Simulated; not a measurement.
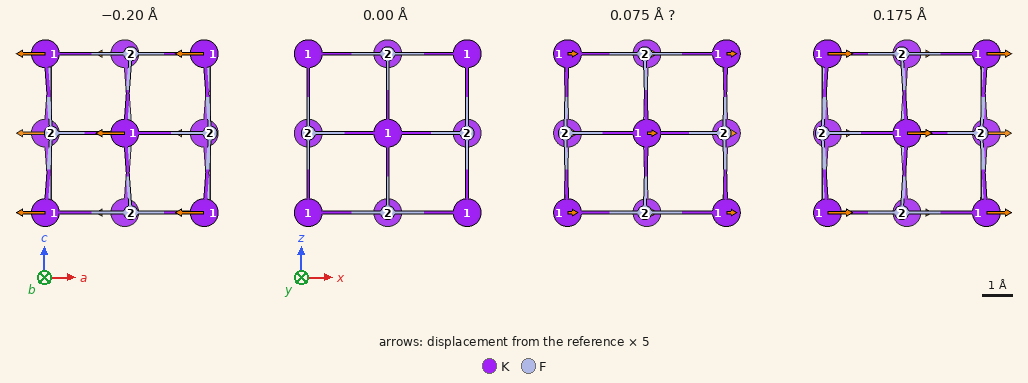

Energy scan for solid KF (Fm-3m), in which the whole K sublattice is shifted rigidly, along Cartesian [1 0 0], all else fixed. A ball-and-stick model of the conventional cell (4 times the calculation's cell), seen along the b axis. Orange arrows: displacements from the reference. Lengths and directions refer to the drawn axes.

Method: DFT LDA, scalar-relativistic, plane waves, PAW. (plane-wave cutoff 420 eV; k-point mesh 8 × 8 × 8; occupations gaussian; smearing width 0.05 eV; no spin polarisation). Energies (free energies at the smearing named) are counted from the cell as listed in its source, which wasn't relaxed.

```json
{"displacement (Å)": "−0.200", "E − E(ref) (meV/cell)": "26.1"}
{"displacement (Å)": "−0.100", "E − E(ref) (meV/cell)": "6.0"}
{"displacement (Å)": "0.000", "E − E(ref) (meV/cell)": "0.0"}
{"displacement (Å)": "0.025", "E − E(ref) (meV/cell)": "0.4"}
{"displacement (Å)": "0.050", "E − E(ref) (meV/cell)": "1.5"}
{"displacement (Å)": "0.075", "E − E(ref) (meV/cell)": "?"}
{"displacement (Å)": "0.125", "E − E(ref) (meV/cell)": "9.5"}
{"displacement (Å)": "0.150", "E − E(ref) (meV/cell)": "14.0"}
{"displacement (Å)": "0.175", "E − E(ref) (meV/cell)": "19.5"}
```

Q: Fill in the missing row.

A: A straight line between the two neighbours gives 4.2 meV/cell. A cubic through the four nearest rows (0.025, 0.050, 0.125, 0.150) gives, with Lagrange weights, (−0.3000)(0.4) + (1.0000)(1.5) + (0.5000)(9.5) + (−0.2000)(14.0) = 3.3 meV/cell. The calculation gives 3.3 meV/cell, so the cubic is right to the digits shown and the straight line 0.9 meV/cell too high, as the curve bends upwards here.

The whole profile:

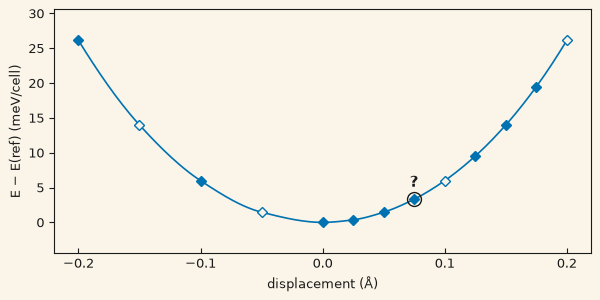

Cost: 9 of the runs behind this (LDA single point; inputs of 2 atoms) took 1.6 to 5.8 s of wall time each (median 4.3 s), on one thread (processor not recorded). The program was a development build.
